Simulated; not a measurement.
## HgTe in space group Fm-3m: the states at the Fermi level

```cif
data_structure
_symmetry_space_group_name_H-M 'P 1'
_symmetry_Int_Tables_number 1
_cell_length_a 4.4972
_cell_length_b 4.4972
_cell_length_c 4.4972
_cell_angle_alpha 60.000
_cell_angle_beta 60.000
_cell_angle_gamma 60.000
_cell_volume 64.31
loop_
_atom_site_label
_atom_site_type_symbol
_atom_site_fract_x
_atom_site_fract_y
_atom_site_fract_z
_atom_site_occupancy
Hg1 Hg 0.00000 0.00000 0.00000 1
Te1 Te 0.50000 0.50000 0.50000 1
```

These are results of DFT PBE, scalar-relativistic, plane waves, PAW; levels and slopes on a dense k mesh at the converged density, not measurements. No spin polarisation. k mesh for the levels: 32×32×32. Unrelaxed database geometry (residual pressure −4 GPa).

### 1. The sheets

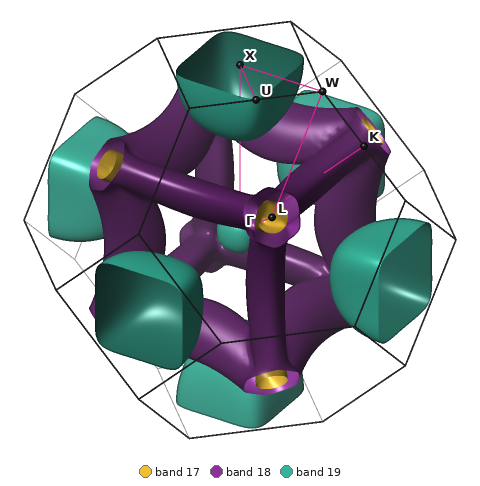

Fermi surface of this crystal. Each colour is one band. The brighter face of a sheet looks towards empty states.

Q: Describe the Fermi surface sheet by sheet.

A: Three bands cross the Fermi level; this is a three-dimensional metal.

Band 17: four hole pockets centred at L (each 0.15 % of the zone).
Band 18: an open hole network that joins neighbouring zones in all directions (11 % of the zone).
Band 19: three electron pockets centred at X (each 4.0 % of the zone) and one electron pocket centred at Γ (0.18 % of the zone).
A pocket cut by a face of the zone is counted once with the part on the opposite face.

### 2. Weight on the atoms

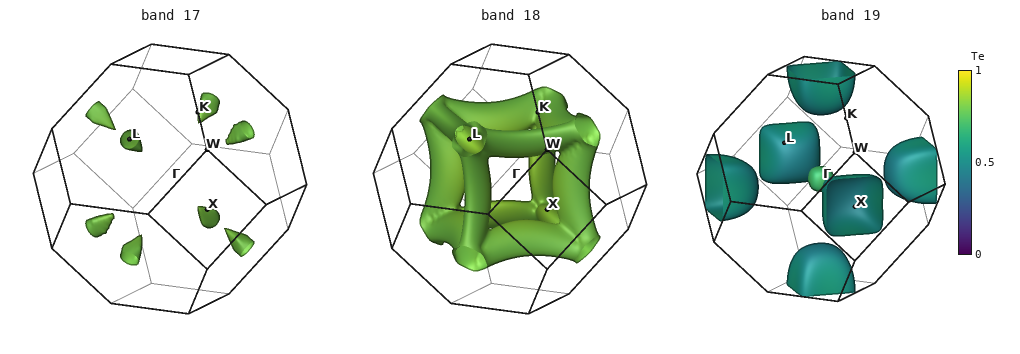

Fermi surface of this crystal, coloured by the weight of the states on Te (Voronoi cells).

Q: How much Te character do the sheets have, and what else?

A: Band 17: Te (81 %) and Hg (19 %). Band 18: Te (82 %) and Hg (18 %). Band 19: Te (53 %) and Hg (47 %).

### 3. Cuts and bands

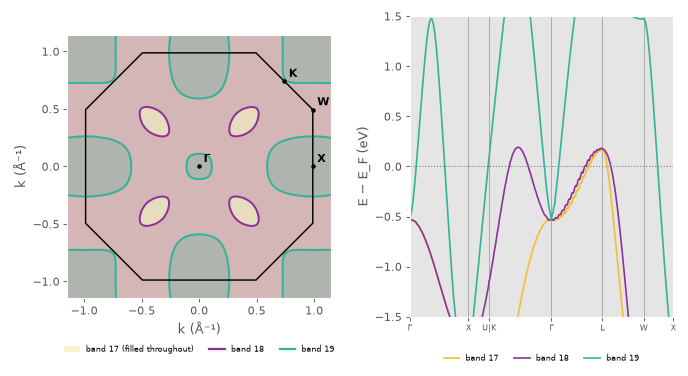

This crystal: cut through the Fermi surface in the plane through Γ, X and W, filled states shaded, and the bands that cross the Fermi level.

Q: For each band, read its level at the labelled points (eV from the Fermi level).

A:
| band | Γ | X | L | W | K | U |
| --- | --- | --- | --- | --- | --- | --- |
| band 17 | −0.53 | below | +0.18 | below | below | below |
| band 18 | −0.53 | below | +0.18 | below | −1.15 | −1.15 |
| band 19 | −0.53 | below | above | +1.48 | +0.09 | +0.09 |

Negative values are filled states; "above" and "below" lie outside the plotted window.

### 4. Speeds

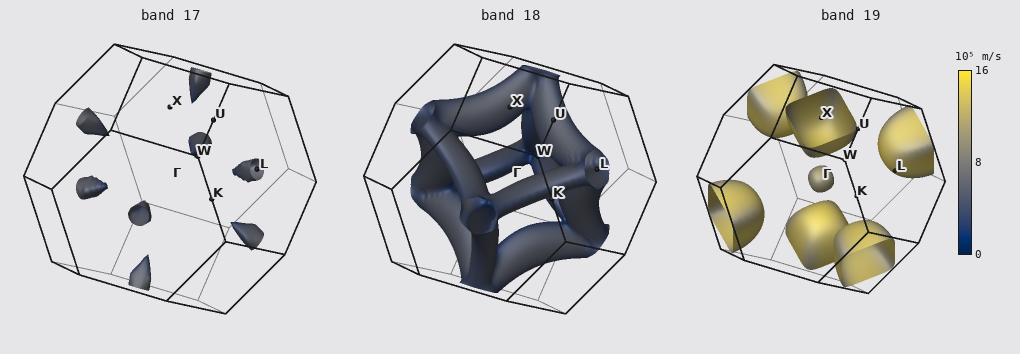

Fermi surface of this crystal, coloured by the Fermi speed.

Q: Give the range and mean of the Fermi speed for each band.

A: Band 17: 3.1 to 6.7 × 10⁵ m/s over most of the sheet, 5.5 × 10⁵ m/s on average over states. Band 18: 3.0 to 6.1 × 10⁵ m/s over most of the sheet, 4.8 × 10⁵ m/s on average over states. Band 19: 9.5 to 14 × 10⁵ m/s over most of the sheet, 12 × 10⁵ m/s on average over states.

Q: Which of these bands adds most to the density of states at the Fermi level?

A: Band 18, with 1.2 of 1.6 states/eV per cell.

Spin-orbit coupling is left out; with Hg and Te it can split, shift or remove sheets. Necks and pockets thinner than about two mesh steps aren't resolved, so separate pockets may in truth be joined.

The run (self-consistency and the dense mesh) took 31 s on 1 thread of Intel(R) Xeon(R) 6975P-C (Granite Rapids) (shared host), peak memory 0.89 GiB.
